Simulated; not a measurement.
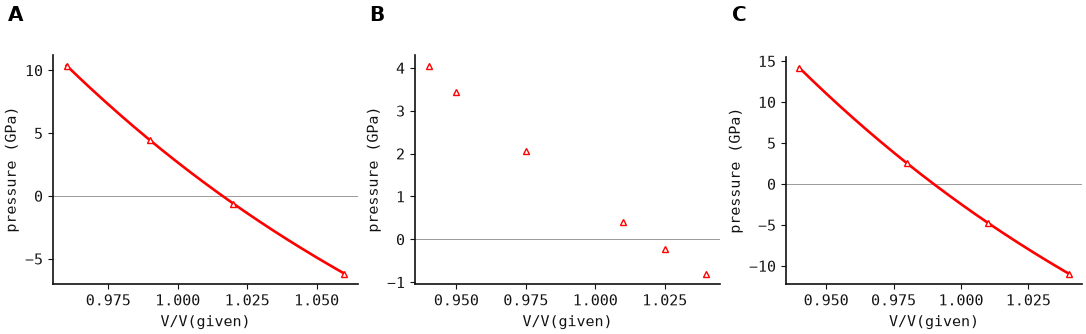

Each panel shows the pressure against V/V(given) for one of these solids: BaS, Fm-3m (No. 225), 32.6 Å³/atom; BaTiO₃, P4mm (No. 99), 12.9 Å³/atom; HfO₂, Fm-3m (No. 225), 11.2 Å³/atom.

Method: periodic Kohn-Sham DFT of a crystal at fixed atoms, scaled to the stated factor times the given cell; pressure positive in compression, energy less spherical unpolarised free atoms. Level: PBE.

**Which panel belongs to which solid?**

A is BaTiO₃ (pressure from −6.2 GPa to 10.4 GPa); B is BaS (pressure from −0.801 GPa to 4.053 GPa); C is HfO₂ (pressure from −11.0 GPa to 14.2 GPa).

For BaS, limits of the calculation: no spin-orbit coupling on heavy atoms.

For BaTiO₃, limits of the calculation: field gradient without spin-orbit coupling on heavy atoms; no spin-orbit coupling on heavy atoms; the atomic fractions, and in a volume scan the shape, are frozen while scaling, which makes layered, chain and framework solids too stiff.

For HfO₂, limits of the calculation: no spin-orbit coupling on heavy atoms.

Timing: 14 timed runs behind this (inputs of 2 to 5 atoms) needed 2.8 to 7.2 s of wall time each (median 3.6 s), on 1 to 2 threads of Intel Xeon 6975P-C (Granite Rapids) or Intel Xeon Platinum 8488C (Sapphire Rapids). The hosts were shared with other jobs. The program was a development build.
